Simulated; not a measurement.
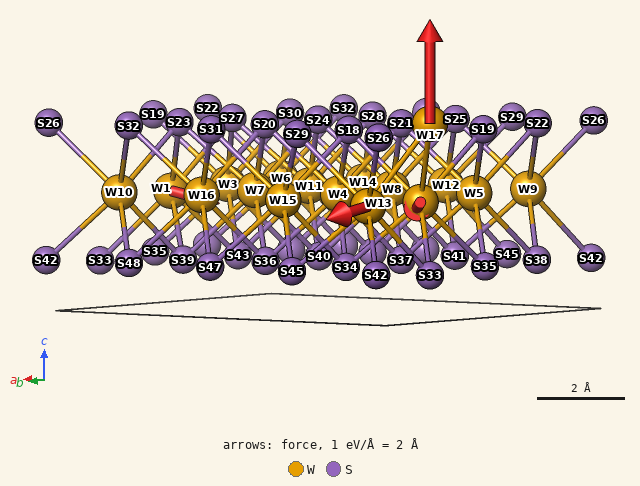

Starting geometry of a defect cell of composition W17S31 (cell charge −1) with the computed forces as red arrows. The picture is a ball-and-stick view of the cell of the calculation, outlined in the plane, without the vacuum, seen from a free direction.

Case: W on a S site (i), charge -1, atoms relaxed at the host's cell.

Method: DFT PBE+D3(BJ), scalar-relativistic, plane waves, PAW. Settings: plane-wave cutoff 420 eV; k-point mesh 2 × 2 × 2; occupations gaussian; smearing width 0.01 eV; collinear spin; atoms relaxed in a fixed cell; force threshold 0.025 eV/Å; at most 45 steps.

Is this structure relaxed? If not, where do the atoms go?

It isn't relaxed: the largest force vector, on a W atom, is 1.21 eV/Å. The final displacements follow the starting forces only in part (cosine between the two patterns 0.73). After 3 accepted moves (4 points after the start) the energy has fallen by 0.106 eV per cell of the calculation. The largest force component goes from 1.2 to 0.021 eV/Å. 1 step only repeated the SCF at the same geometry. A W atom moves most relative to the structure's centre: 0.12 Å along the normal (+c). Largest moves by element: W 0.12 Å, S 0.05 Å. The cell stays as it was. Among the contacts that change: W–W 2.577 → 2.663 Å, W–W 3.088 → 3.124 Å, S–W 2.424 → 2.401 Å, W–W 3.180 → 3.164 Å. Cost: 13 min on 4 threads of Arm Neoverse V2 (shared host), peak memory 8.1 GiB.

Limits of the set-up: the cell is charged, on a uniform background, and energies carry no finite-size correction.
